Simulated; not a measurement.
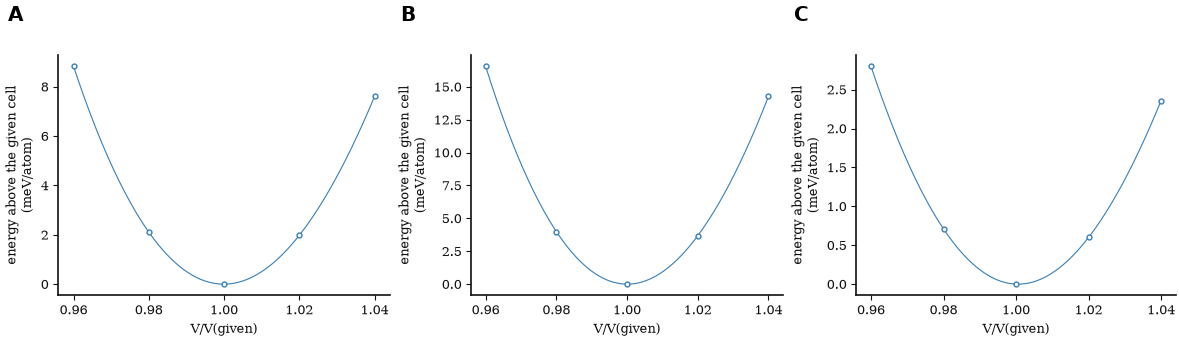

Each panel shows the energy above the given cell against V/V(given) for one of these solids: Si₂W, I4/mmm (No. 139), 13.3 Å³/atom; SnO, P4/nmm (No. 129), 17.6 Å³/atom; SnSb, R-3m (No. 166), 28.4 Å³/atom.

Computed with an electronic-structure code: plane-wave density functional theory, PAW datasets, Gaussian smearing 0.05 eV: equation of state, the given zero-pressure cell scaled in volume with shape and atoms relaxed. Level: PBE with D3(BJ)-ATM, no spin polarisation. The state reached is without moments.

Match the panels to the solids.

Answer. A is SnSb (energy above the given cell from 0.00 meV/atom to 8.83 meV/atom); B is Si₂W (energy above the given cell from 0.00 meV/atom to 16.56 meV/atom); C is SnO (energy above the given cell from 0.00 meV/atom to 2.80 meV/atom).

For Si₂W, limits of the calculation: no spin-orbit coupling, which matters for these elements.

For SnO, limits of the calculation: a gap on the mesh alone may be smaller or close between its points; no spin-orbit coupling, which matters for these elements.

For SnSb, limits of the calculation: no spin-orbit coupling, which matters for these elements.

Cost: 15 of the runs behind this (inputs of 2 to 4 atoms) took 1.3 to 6.2 s of wall time each (median 3.9 s), on 4 threads of Arm Neoverse V1 or Arm Neoverse V2. Launch command: `dft run input.yaml --threads 4 --pin off --max-ram 8192MiB --backend cpu --events-out ev --progress --plain --runs-dir out`. The hosts were shared, and the program was a development build.
